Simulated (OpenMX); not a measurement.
## Energy of RbCl along an even scaling of the cell

System: RbCl (Pm-3m, 2 atoms in the cell).
Method: Kohn-Sham DFT of a periodic cell, PBE, OpenMX 2013 PBE set, no spin polarisation (OpenMX 3.8.5).

The 7 runs differ only in the geometry, by an even scaling of the cell at fixed fractional positions. The structure derives from a Materials Project entry.

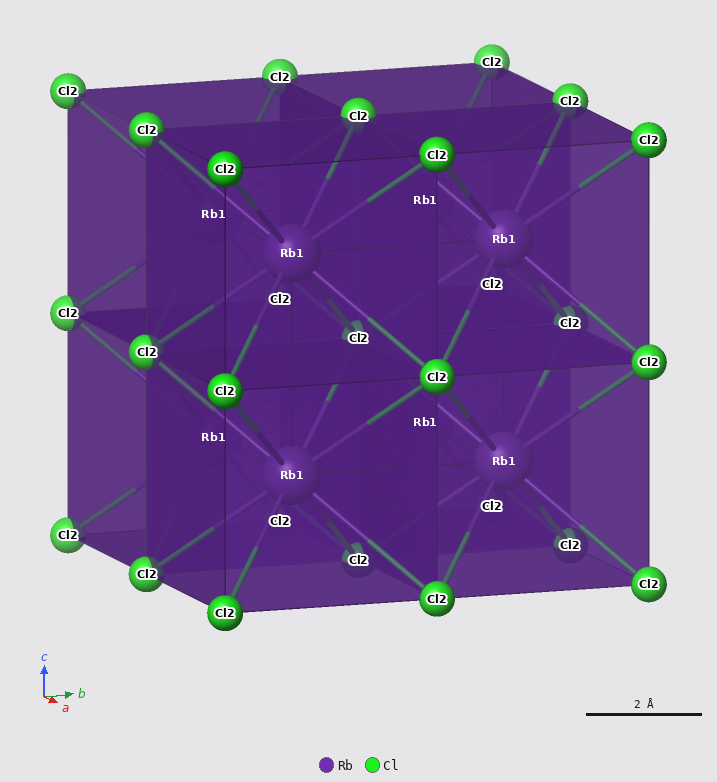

Figure 1. The structure of run 4 (polyhedral view of the cell of the calculation, seen slightly off an axis; polyhedra are completed across the faces of the cell; atoms are numbered from 1 in the order of the input).

### Input of run 4
```
System.CurrrentDirectory             ./
System.Name                          RbCl
DATA.PATH                            ./DFT_DATA13
level.of.stdout                      1
level.of.fileout                     0
Species.Number                       2
<Definition.of.Atomic.Species
  Rb  Rb11.0-s3p2d2          Rb_PBE13
  Cl  Cl7.0-s2p2d1f1         Cl_PBE13
Definition.of.Atomic.Species>

Atoms.Number                         2
Atoms.SpeciesAndCoordinates.Unit     FRAC
<Atoms.SpeciesAndCoordinates
    1  Rb    0.0000000000    0.0000000000    0.0000000000   4.500  4.500
    2  Cl    0.5000000000    0.5000000000    0.5000000000   3.500  3.500
Atoms.SpeciesAndCoordinates>

Atoms.UnitVectors.Unit               Ang
<Atoms.UnitVectors
     3.9359705100    0.0000000000    0.0000000000
     0.0000000000    3.9359705100    0.0000000000
     0.0000000000    0.0000000000    3.9359705100
Atoms.UnitVectors>

scf.XcType                           GGA-PBE
scf.SpinPolarization                 off
scf.ElectronicTemperature            580.226
scf.energycutoff                     300.0
scf.maxIter                          100
scf.EigenvalueSolver                 band
scf.Kgrid                            7 7 7
scf.Mixing.Type                      rmm-diisk
scf.Init.Mixing.Weight               0.05
scf.Min.Mixing.Weight                0.001
scf.Max.Mixing.Weight                0.3
scf.Mixing.History                   25
scf.Mixing.StartPulay                8
scf.criterion                        1.0e-8
scf.stress.tensor                    on
MD.Type                              nomd
```

Command:
```bash
openmx RbCl.dat -nt 1 > RbCl.std
```

Lattice vectors (Å) and fractional positions of run 4:
```
   3.935971    0.000000    0.000000
   0.000000    3.935971    0.000000
   0.000000    0.000000    3.935971
Rb  0.000000  0.000000  0.000000
Cl  0.500000  0.500000  0.500000
```

Run 2 has the same physical settings and fractional positions; its lattice vectors (Å) are:
```
   3.882775    0.000000    0.000000
   0.000000    3.882775    0.000000
   0.000000    0.000000    3.882775
```

### Results, with one run withheld

| run | volume per atom (Å³) | free energy per atom, from the lowest run given (meV) | gap on the mesh (eV) |
| --- | --- | --- | --- |
| 1 | 28.658 | 25.83 | 5.43 |
| 2 | 29.268 | ? | ? |
| 3 | 29.878 | 10.48 | 5.19 |
| 4 | 30.488 | 5.60 | 5.08 |
| 5 | 31.098 | 2.39 | 4.97 |
| 6 | 31.707 | 0.54 | 4.88 |
| 7 | 32.317 | 0.00 | 4.78 |

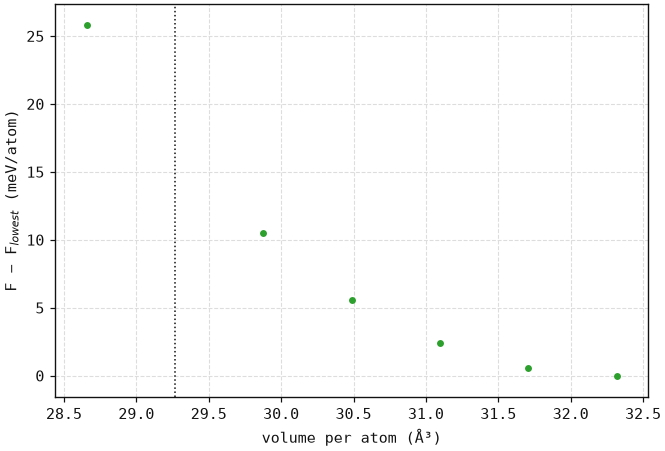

Figure 2. Free energy per atom of the runs given; the dotted line marks run 2.

What should run 2 give?

A cubic polynomial in V^(−2/3) (the Birch–Murnaghan form), fitted to the 6 runs given, misses them by at most 0.02 meV per atom. With x = V^(−2/3) − 0.10210 Å⁻², it reads F = 4.5938 + 2654.2 x + 3.91e+05 x² + 2.253e+06 x³ (meV per atom). At run 2 it gives 17.13 meV per atom, and the run itself gives 17.08. The fit has its minimum at 32.299 Å³ per atom, where V d²F/dV² gives 15.7 GPa: the bulk modulus at this level, since symmetry fixes the shape and the positions. The gap on the mesh goes, without turning, from 5.43 eV in run 1 to 4.78 eV in run 7; run 2 has 5.31 eV. These are gaps of this functional on this mesh, which can miss the band edges; they aren't the measured gap.

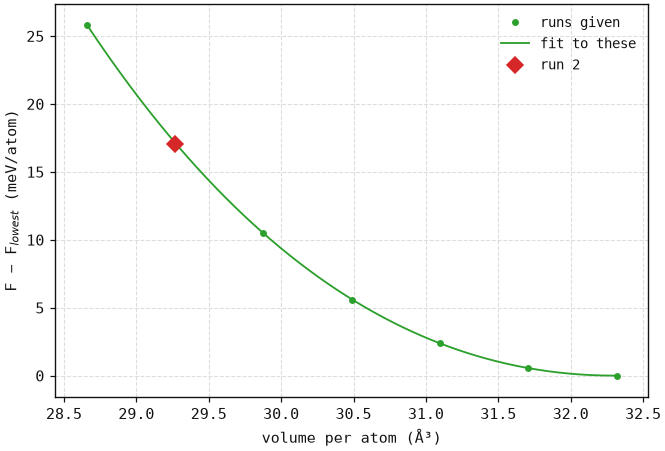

Figure 3. The fit and the withheld run.

### Some lines of the output (run 2)
```
[...]
  Cell_Volume =    395.023786770386 (Bohr^3)
        Total energy (Hartree) at MD = 1
   kloop=0
   kloop=1
   kloop=171
```

Notes: With a small basis of atomic orbitals these values can differ much from converged plane-wave results.

Cost: 7 timed runs behind this (PBE single point; inputs of 2 atoms) took 2.5 to 3.1 min of wall time each (median 2.8 min), on one thread of Arm Neoverse V1. The hosts were shared with other jobs, which can slow a run.
